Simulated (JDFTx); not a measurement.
# Run report: NiSi$_{2}$, single-point calculation at one volume of an equation of state

The run: single-point calculation at one volume of an equation of state of NiSi$_{2}$ (Fm-3m, 3 atoms in the cell). Method and program: Kohn-Sham DFT of a periodic cell, PBE, PseudoDojo-SR-PBE-0.5-standard, spin-polarised (JDFTx 1.7.0 (patched build)).

The structure derives from an entry of the Crystallography Open Database. It belongs to a series of runs on one base structure; here: volume scaled by 0.96.

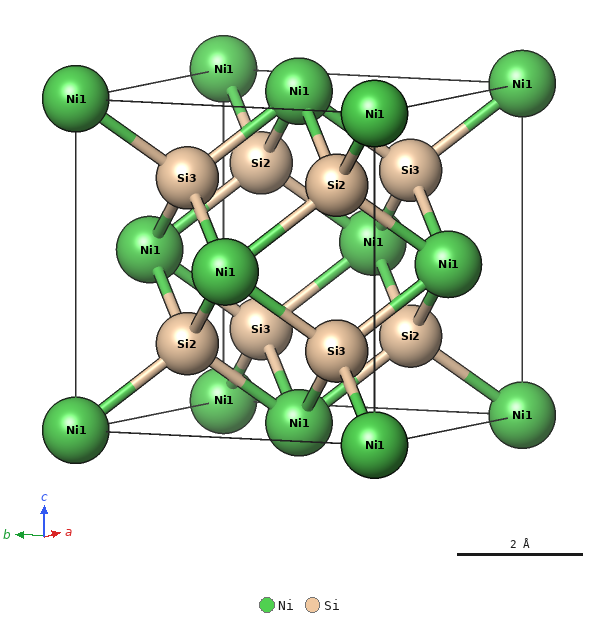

The input geometry (ball-and-stick view of the cell 4 times as large as that of the calculation, set on its symmetry axes, seen at an oblique angle; atoms are numbered from 1 in the order of the input). Near neighbours in the crystal (not all of them lie inside the picture): Ni has 8 Si at 2.31 Å; Si has 4 Ni at 2.31 Å.

## Summary

```csv
quantity,value
outcome,converged
space group (tolerance 0.01 Å),Fm-3m (225)
electrons treated,26
free energy,−4683.0733 eV
Fermi energy,14.179 eV
gap on the k-point mesh,none (metallic)
net moment of the cell,0.00 μB
integrated absolute moment,0.00 μB
pressure,10.89 GPa
largest force (length of the vector),under 0.001 eV/Å
hardware,"1 thread of Intel Xeon (Sapphire Rapids), 16 GiB of memory available, shared host"
wall time,8.3 min
peak memory,0.4 GiB
```

## Notes

The cell is under a pressure of 10.9 GPa at this level, so it is not at its equilibrium volume.

## The input
```
lattice \
    0.0000000000     5.0388951751     5.0388951751 \
    5.0388951751     0.0000000000     5.0388951751 \
    5.0388951751     5.0388951751     0.0000000000
coords-type Lattice
ion Ni     0.0000000000     0.0000000000     0.0000000000 1
ion Si     0.7500000000     0.7500000000     0.7500000000 1
ion Si     0.2500000000     0.2500000000     0.2500000000 1

ion-species pseudo/Ni.upf
ion-species pseudo/Si.upf
elec-cutoff 49 392
elec-ex-corr gga-PBE
kpoint-folding 9 9 9
elec-smearing Fermi 0.0018374661
elec-n-bands 20
spintype z-spin
initial-magnetic-moments Ni 1
elec-initial-magnetization 1 no
electronic-SCF nIterations 100 energyDiffThreshold 1e-09
electronic-minimize nIterations 30 energyDiffThreshold 1e-7
forces-output-coords Cartesian

dump-name run.$VAR
dump End Ecomponents EigStats BandEigs Kpoints Forces Stress
```

Run as:
```bash
jdftx -c 1 -i Si2Ni.in -o Si2Ni.out
```

## What the program printed
```
*************** JDFTx 1.7.0 (patched build) ***************

Input parsed successfully to the following command list (including defaults):
[... the input with its defaults ...]

---------- Setting up symmetries ----------

Found 48 point-group symmetries of the bravais lattice
Found 48 space-group symmetries with basis
Applied RMS atom displacement 0 bohrs to make symmetries exact.

---------- Initializing the Grid ----------
R =
[            0       5.0389       5.0389  ]
[       5.0389            0       5.0389  ]
[       5.0389       5.0389            0  ]
unit cell volume = 255.88
G =
[  -0.623469   0.623469   0.623469  ]
[   0.623469  -0.623469   0.623469  ]
[   0.623469   0.623469  -0.623469  ]
Minimum fftbox size, Smin = [  64  64  64  ]
Chosen fftbox size, S = [  64  64  64  ]

---------- Initializing tighter grid for wavefunction operations ----------
R =
[            0       5.0389       5.0389  ]
[       5.0389            0       5.0389  ]
[       5.0389       5.0389            0  ]
unit cell volume = 255.88
G =
[  -0.623469   0.623469   0.623469  ]
[   0.623469  -0.623469   0.623469  ]
[   0.623469   0.623469  -0.623469  ]
Minimum fftbox size, Smin = [  48  48  48  ]
Chosen fftbox size, S = [  48  48  48  ]

---------- Exchange Correlation functional ----------
Initalized PBE GGA exchange.
Initalized PBE GGA correlation.

---------- Setting up pseudopotentials ----------
Width of ionic core gaussian charges (only for fluid interactions / plotting) set to 0

Reading pseudopotential file 'pseudo/Ni.upf':
  'Ni' pseudopotential, 'PBE' functional
  Generated using ONCVPSP code by D. R. Hamann
  18 valence electrons, 4 orbitals, 6 projectors, 1001 radial grid points, with lMax = 2
    3S    l: 0   occupation:  2.0   eigenvalue: -4.081355
    3P    l: 1   occupation:  6.0   eigenvalue: -2.623460
    3D    l: 2   occupation:  8.0   eigenvalue: -0.326118
    4S    l: 0   occupation:  2.0   eigenvalue: -0.207378
  Core radius for overlap checks: 1.60 bohrs.

Reading pseudopotential file 'pseudo/Si.upf':
  'Si' pseudopotential, 'PBE' functional
  Generated using ONCVPSP code by D. R. Hamann
  4 valence electrons, 2 orbitals, 6 projectors, 1001 radial grid points, with lMax = 2
    3S    l: 0   occupation:  2.0   eigenvalue: -0.397365
    3P    l: 1   occupation:  2.0   eigenvalue: -0.149981
  Core radius for overlap checks: 1.86 bohrs.

Initialized 2 species with 3 total atoms.

Folded 1 k-points by 9x9x9 to 729 k-points.

---------- Setting up k-points, bands, fillings ----------
Reduced to 35 k-points under symmetry.
Computing the number of bands and number of electrons
Calculating initial fillings.
nElectrons:  26.000000   nBands: 20   nStates: 70

----- Setting up reduced wavefunction bases (one per k-point) -----
average nbasis = 4191.905 , ideal nbasis = 4192.027

---------- Setting up ewald sum ----------
Optimum gaussian width for ewald sums = 2.139032 bohr.
Real space sum over 1331 unit cells with max indices [  5  5  5  ]
Reciprocal space sum over 3375 terms with max indices [  7  7  7  ]

---------- Allocating electronic variables ----------
Initializing wave functions:  linear combination of atomic orbitals
Note: number of bands (20) exceeds available atomic orbitals (18)
Ni (M=1) pseudo-atom majority spin occupations:   s ( 1 0.5 )  p ( 3 )  d ( 5 )
Ni (M=1) pseudo-atom minority spin occupations:   s ( 1 0 )  p ( 3 )  d ( 4.5 )
Si pseudo-atom occupations:   s ( 2 )  p ( 2 )
	FillingsUpdate:  mu: +1.056095864  nElectrons: 26.000000  magneticMoment: [ Abs: 0.03759  Tot: +0.01565 ]
LCAOMinimize: Iter:   0  F: -169.2452980746979279  |grad|_K:  7.614e-03  alpha:  1.000e+00
	FillingsUpdate:  mu: +1.054639828  nElectrons: 26.000000  magneticMoment: [ Abs: 0.05102  Tot: -0.00678 ]
LCAOMinimize: Iter:   1  F: -169.3168088671818339  |grad|_K:  7.508e-03  alpha:  4.337e-02  linmin: -2.050e-02  cgtest:  9.680e-01
LCAOMinimize: 	Wrong curvature in test step, increasing alphaT to 1.301076e-01.
[... 71 lines of inner loops ...]
LCAOMinimize: 	Predicted alpha/alphaT>3.000000, increasing alphaT to 1.821180e-01.
	FillingsUpdate:  mu: +0.519944101  nElectrons: 26.000000  magneticMoment: [ Abs: 0.06969  Tot: +0.06911 ]
LCAOMinimize: Iter:  30  F: -171.8557853050005804  |grad|_K:  3.578e-03  alpha:  2.859e-01  linmin:  2.944e-01  cgtest: -7.619e-01
LCAOMinimize: None of the convergence criteria satisfied after 30 iterations.

-------- Electronic minimization -----------
Will mix electronic density at each iteration.
	FillingsUpdate:  mu: +0.519944101  nElectrons: 26.000000  magneticMoment: [ Abs: 0.06969  Tot: +0.06911 ]
	FillingsUpdate:  mu: +0.497339689  nElectrons: 26.000000  magneticMoment: [ Abs: 0.06969  Tot: +0.06911 ]
SCF: Cycle:  0   F: -171.866848661155331   dF: -1.106e-02   |Residual|: 3.248e-01   |deigs|: 1.770e-01
	FillingsUpdate:  mu: +0.566729244  nElectrons: 26.000000  magneticMoment: [ Abs: 0.02057  Tot: +0.01890 ]
SCF: Cycle:  1   F: -171.601876841872269   dF: +2.650e-01   |Residual|: 6.152e-01   |deigs|: 1.135e-01
	FillingsUpdate:  mu: +0.520223512  nElectrons: 26.000000  magneticMoment: [ Abs: 0.01479  Tot: +0.01329 ]
SCF: Cycle:  2   F: -172.095768180422226   dF: -4.939e-01   |Residual|: 1.068e-01   |deigs|: 6.181e-02
	FillingsUpdate:  mu: +0.524471810  nElectrons: 26.000000  magneticMoment: [ Abs: 0.01224  Tot: -0.01102 ]
SCF: Cycle:  3   F: -172.094059693598467   dF: +1.708e-03   |Residual|: 5.404e-02   |deigs|: 6.966e-03
	FillingsUpdate:  mu: +0.521618513  nElectrons: 26.000000  magneticMoment: [ Abs: 0.00490  Tot: -0.00465 ]
SCF: Cycle:  4   F: -172.099296815353000   dF: -5.237e-03   |Residual|: 2.342e-02   |deigs|: 4.404e-03
	FillingsUpdate:  mu: +0.521768669  nElectrons: 26.000000  magneticMoment: [ Abs: 0.00482  Tot: -0.00003 ]
SCF: Cycle:  5   F: -172.099504770907458   dF: -2.080e-04   |Residual|: 1.647e-02   |deigs|: 1.327e-03
	FillingsUpdate:  mu: +0.521067933  nElectrons: 26.000000  magneticMoment: [ Abs: 0.00059  Tot: +0.00040 ]
SCF: Cycle:  6   F: -172.099754015579634   dF: -2.492e-04   |Residual|: 5.480e-03   |deigs|: 1.336e-03
	FillingsUpdate:  mu: +0.520703924  nElectrons: 26.000000  magneticMoment: [ Abs: 0.00068  Tot: -0.00004 ]
SCF: Cycle:  7   F: -172.099741211642851   dF: +1.280e-05   |Residual|: 5.399e-03   |deigs|: 8.808e-04
	FillingsUpdate:  mu: +0.520967993  nElectrons: 26.000000  magneticMoment: [ Abs: 0.00028  Tot: -0.00008 ]
SCF: Cycle:  8   F: -172.099765867023478   dF: -2.466e-05   |Residual|: 2.168e-03   |deigs|: 4.624e-04
	FillingsUpdate:  mu: +0.521014778  nElectrons: 26.000000  magneticMoment: [ Abs: 0.00009  Tot: +0.00001 ]
SCF: Cycle:  9   F: -172.099768436329583   dF: -2.569e-06   |Residual|: 7.631e-04   |deigs|: 1.267e-04
	FillingsUpdate:  mu: +0.521030264  nElectrons: 26.000000  magneticMoment: [ Abs: 0.00013  Tot: +0.00001 ]
SCF: Cycle: 10   F: -172.099768811407046   dF: -3.751e-07   |Residual|: 4.430e-04   |deigs|: 5.805e-05
	FillingsUpdate:  mu: +0.521065252  nElectrons: 26.000000  magneticMoment: [ Abs: 0.00004  Tot: -0.00001 ]
SCF: Cycle: 11   F: -172.099769112271019   dF: -3.009e-07   |Residual|: 1.277e-04   |deigs|: 8.001e-05
	FillingsUpdate:  mu: +0.521065114  nElectrons: 26.000000  magneticMoment: [ Abs: 0.00003  Tot: -0.00000 ]
SCF: Cycle: 12   F: -172.099769129507337   dF: -1.724e-08   |Residual|: 1.548e-04   |deigs|: 4.258e-05
	FillingsUpdate:  mu: +0.521059643  nElectrons: 26.000000  magneticMoment: [ Abs: 0.00002  Tot: -0.00000 ]
SCF: Cycle: 13   F: -172.099769149950532   dF: -2.044e-08   |Residual|: 3.794e-05   |deigs|: 4.432e-05
	FillingsUpdate:  mu: +0.521057443  nElectrons: 26.000000  magneticMoment: [ Abs: 0.00001  Tot: -0.00000 ]
SCF: Cycle: 14   F: -172.099769152879048   dF: -2.929e-09   |Residual|: 1.273e-05   |deigs|: 4.279e-05
	FillingsUpdate:  mu: +0.521057620  nElectrons: 26.000000  magneticMoment: [ Abs: 0.00001  Tot: -0.00000 ]
SCF: Cycle: 15   F: -172.099769153651408   dF: -7.724e-10   |Residual|: 6.882e-06   |deigs|: 3.652e-05
	FillingsUpdate:  mu: +0.521057932  nElectrons: 26.000000  magneticMoment: [ Abs: 0.00000  Tot: -0.00000 ]
SCF: Cycle: 16   F: -172.099769153907573   dF: -2.562e-10   |Residual|: 1.836e-06   |deigs|: 3.687e-05
SCF: Converged (|Delta E|<1.000000e-09 for 2 iters).

Setting wave functions to eigenvectors of Hamiltonian

# Stress tensor in Cartesian coordinates [Eh/a0^3]:
[ -0.000370191            0            0  ]
[            0 -0.000370191            0  ]
[            0            0 -0.000370191  ]

# Ionic positions in lattice coordinates:
ion Ni   0.000000000000000   0.000000000000000   0.000000000000000 1
ion Si   0.750000000000000   0.750000000000000   0.750000000000000 1
ion Si   0.250000000000000   0.250000000000000   0.250000000000000 1

# Forces in Cartesian coordinates:
force Ni   0.000000000000000  -0.000000000000000  -0.000000000000000 1
force Si   0.000000000000000  -0.000000000000000   0.000000000000000 1
force Si   0.000000000000000  -0.000000000000000   0.000000000000000 1

# Energy components:
   Eewald =      -94.1694480690427298
       EH =       71.0553774948359660
     Eloc =     -185.3964280295577396
      Enl =      -25.2106992931965870
      Exc =      -24.6727971671057205
 Exc_core =        4.1891447074107022
       KE =       82.1054184115730123
-------------------------------------
     Etot =     -172.0994319450830972
       TS =        0.0003372088244868
-------------------------------------
        F =     -172.0997691539075731

IonicMinimize: Iter:   0  F: -172.099769153907573  |grad|_K:  5.404e-36
IonicMinimize: Converged (|grad|_K<1.000000e-04).

#--- Lowdin population analysis ---
# oxidation-state Ni +0.575
# magnetic-moments Ni -0.000
# oxidation-state Si -0.106 -0.106
# magnetic-moments Si -0.000 -0.000

Dumping 'run.eigStats' ...
	eMin: -3.333146 at state 35 ( [ +0.000000 +0.000000 +0.000000 ] spin -1 )
	HOMO: +0.520631 at state 37 ( [ +0.000000 +0.000000 +0.222222 ] spin -1 )
	mu  : +0.521058
	LUMO: +0.521277 at state 49 ( [ +0.000000 +0.222222 +0.333333 ] spin -1 )
	eMax: +0.943837 at state 58 ( [ +0.000000 +0.444444 +0.444444 ] spin -1 )
	HOMO-LUMO gap: +0.000646
	Optical gap  : +0.030271 at state 41 ( [ +0.000000 +0.111111 +0.222222 ] spin -1 )
Done!
```
